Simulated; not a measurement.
Run report: SrAlSiH, elastic-constant calculation

The run: elastic-constant calculation of SrAlSiH (P3m1, 4 atoms in the cell). Method and program: DFT, PBEsol, plane waves, PAW, no spin polarisation.

The structure derives from a Materials Project entry. The run did not end well.

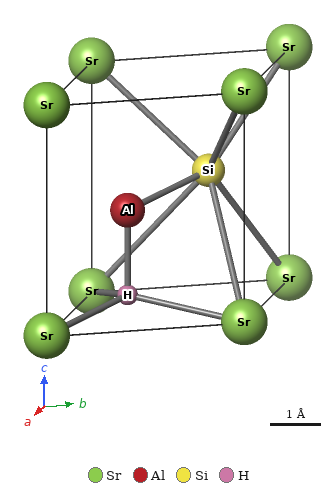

The input geometry (ball-and-stick view of the cell of the calculation, seen slightly off an axis). An atom can appear more than once, as a periodic image.

The input
```yaml
crystal:
  lattice:
    - [4.20707681327, 0.0, 0.0]
    - [-2.10353840664, 3.64343539597, 0.0]
    - [0.0, 0.0, 4.79623227442]
  atoms:
    - { symbol: Sr, position: [0.0, 0.0, 0.005311004784] }
    - { symbol: Al, position: [0.666666666667, 0.333333333333, 0.465287004295] }
    - { symbol: Si, position: [0.333333333333, 0.666666666667, 0.554641995217] }
    - { symbol: H, position: [0.666666666667, 0.333333333333, 0.097759995705] }
kpoints:
  mp_grid: { grid: [6, 6, 4] }
scf:
  occupations: { method: fixed }
  max_iter: 1
hamiltonian:
  xc: pbesol
  pseudopotentials: { kind: paw }
elastic:
  mode: relaxed_ion
  stencil: two_point
  amplitude: 0.008
```

Run on 2 threads of Arm Neoverse V1, 24 GiB of memory available, shared host.

Run as:
```bash
dft run input.yaml --threads 2 --pin off --max-ram 5120MiB --backend cpu --events-out ev --progress --plain --runs-dir out
```

The program's output
```
Engine: dft, aarch64-unknown-linux-gnu
Pseudopotentials: kind: paw
Pseudopotential: Sr, paw, valence charge 10, recommended cutoff 420 eV (normal), Sr.paw
Pseudopotential: Al, paw, valence charge 3, recommended cutoff 420 eV (normal), Al.paw
Pseudopotential: Si, paw, valence charge 4, recommended cutoff 420 eV (normal), Si.paw
Pseudopotential: H, paw, valence charge 1, recommended cutoff 420 eV (normal), H.paw
Functional definition: PBEsol
  exchange = pbesol_x
  correlation = pbesol_c
Crystal: 4 atoms, lattice volume = 73.518 Å³
Basis set: ecut = 420 eV, 1427 PW (Γ), exchange–correlation on 60×60×72 points (8 copies of the dense FFT grid, shifted against one another)
Bands: 13, of which v1, the nominal top of the filled ones, is band 9 counted from 1 (8 counted from 0)
Symmetry: 6 space group operations
Space group: P3m1 (ITA 156), of the structure as read, at distance tolerance 4.2e-5 Å
k-points: 24 of 144 (time reversal used)
Non-local potential: Sr, projectors of the file, l = 0: 3, l = 1: 2, l = 2: 2
Non-local potential: Al, projectors of the file, l = 0: 2, l = 1: 2, l = 2: 1
Non-local potential: Si, projectors of the file, l = 0: 2, l = 1: 2, l = 2: 2
Non-local potential: H, projectors of the file, l = 0: 2, l = 1: 1
PAW form: soft (Blöchl's): semilocal exchange-correlation on the pseudo side does not see the compensation charge
PAW frozen core: Sr, regenerated for the run's functional, and the local potential with it (the file was generated under x = pbe(κ = 0.804, μ = 0.2195149727645171), c = pbe(β = 0.06672455060314922))
PAW frozen core: Al, regenerated for the run's functional, and the local potential with it (the file was generated under x = pbe(κ = 0.804, μ = 0.2195149727645171), c = pbe(β = 0.06672455060314922))
PAW frozen core: Si, regenerated for the run's functional, and the local potential with it (the file was generated under x = pbe(κ = 0.804, μ = 0.2195149727645171), c = pbe(β = 0.06672455060314922))
PAW one-centre angular grid: Sr, 110 points (default); XC on 64 Gauss nodes
PAW one-centre angular grid: Al, 110 points (default); XC on 64 Gauss nodes
PAW one-centre angular grid: Si, 110 points (default); XC on 64 Gauss nodes
PAW one-centre angular grid: H, 110 points (default); XC on 64 Gauss nodes
Initial density: superposition of atomic densities (neutral atoms: chi_scale 0, normalization atom), corrected by the library's trained network
Initial wavefunctions: pseudopotential atomic-orbital guess
Functional: x = pbesol(κ = 0.804, μ = 0.12345679012345678), c = pbesol(β = 0.046)
SCF iter   1: F=—  HF=-4655.753311 eV  |F-HF|=—  |Δ(HF+E_count)|=         —  Δρ=5.00e-3  dr2=2.39e-2  ethr=1.77e-3  ⟨swp⟩=7.4  Hψ=4770  notcnv=0
preconditioner: auto → none  [insulator: Δε(μ)=0.451 eV  Ē_g=11.783 eV  n_scr=8 (ndim 8)  ℏωp=17.3 eV  f_vac=0.000  ε∞_Penn≈3.2]
Error: did not converge after 1 iterations: dr2 = 2.39e-2 (threshold 1.00e-13), under the density mixer `msr1`, which `scf.mixing.algorithm: auto` chose by the deck's other keys (type `scf.mixing.algorithm: msr1` to keep it); at k-index 11, counted from 0 in this SCF's own list of k-points, the highest band that the last eigensolve's fill by count filled, 6.414467 eV, and the lowest that it left empty, 7.735896 eV, lay 1.321e0 eV apart, the closest at any k-point: where those lie closer than the levels still move from one iteration to the next, and no symmetry of the run holds them equal, such a fill need not settle, and opposed starting moments at zero total moment, or else a narrow smearing, may settle it (`scf.occupations.method`, Limitations, in the input reference); raise `scf.max_iter`, which need not help a stalled SCF, or adjust the mixing (`scf.mixing`) or, under a smearing, its width (`scf.occupations.width`, in either direction: another width is another result); this SCF holds its density and magnetisation to the symmetry operations that it keeps, and cannot end on a state that breaks one of them: if the state sought breaks one, re-run with `crystal.symmetry.detect: false`, without `crystal.symmetry.time_reversal: true`, on a non-collinear deck whose state breaks time reversal, with `crystal.symmetry.time_reversal: false` beside it (there exact exchange or a DFT+U term alone can polarise the run; a magnetic state wants starting moments), where the deck allows it (that run may end on another state, and need not converge either); this run sums exchange and correlation on more points than the dense box has (`basis.xc_grid`), where a deck that converges on the dense box may not converge: try another level (where the key is left out runs that use forces, runs that use the stress, dielectric runs by a finite field, finite-displacement phonons, runs of phonons.displacement_patterns under a GGA or a meta-GGA, phonons by method: dfpt, dielectric runs by the response, runs on support functions, runs on PAW files under a meta-GGA or a hybrid on one, runs at kind: all_electron or under a hybrid on a GGA, runs under a text's formulas of a gradient, and runs on PAW files that evaluate rPW86 or Becke's exchange or LYP's correlation can take a finer level, which can go by the root key accuracy; a number is taken as typed), or, where it is served, `1`, the dense box, on which forces and the stress change with where the atoms sit on the grid; a lower level also moves a field's Born charges, by the response (dielectric, § Limitations, in the input reference) or by a finite field; under a meta-GGA, try another mixer (`scf.mixing.algorithm: anderson` or `broyden`); mind that the stability of the state on which such a run converges can go unchecked at the default of `scf.lower_state_search`; see `basis.xc_grid`, Limitations; the deck sets no `scf.convergence.dr2_threshold`, so that threshold comes from the default of an `elastic:` run, which is tighter than a plain SCF's — the other mixer that `auto` picks from is left to try (`scf.mixing.algorithm: broyden`); it can need more iterations, either can converge an SCF that the other leaves open, and the two can end on different states; the input reference at `scf.mixing.algorithm` says more, and from which start to try it
```

Outcome

```csv
quantity,value
outcome,not converged
space group (tolerance 0.01 Å),P3m1 (156)
wall time,1.3 s (CPU time 2.3 s)
peak memory,0.3 GiB
```

Diagnosis

The input was spoiled on purpose: too few SCF iterations. The cap is below what the field needs. The run did not converge: “did not converge after 1 iterations: dr2 = 2.39e-2 (threshold 1.00e-13), under the density mixer `msr1`, which `scf.mixing.algorithm: auto` chose by the deck's other keys (type `scf.mixing.algorithm: msr1` to keep it) …” Its last values are not results.
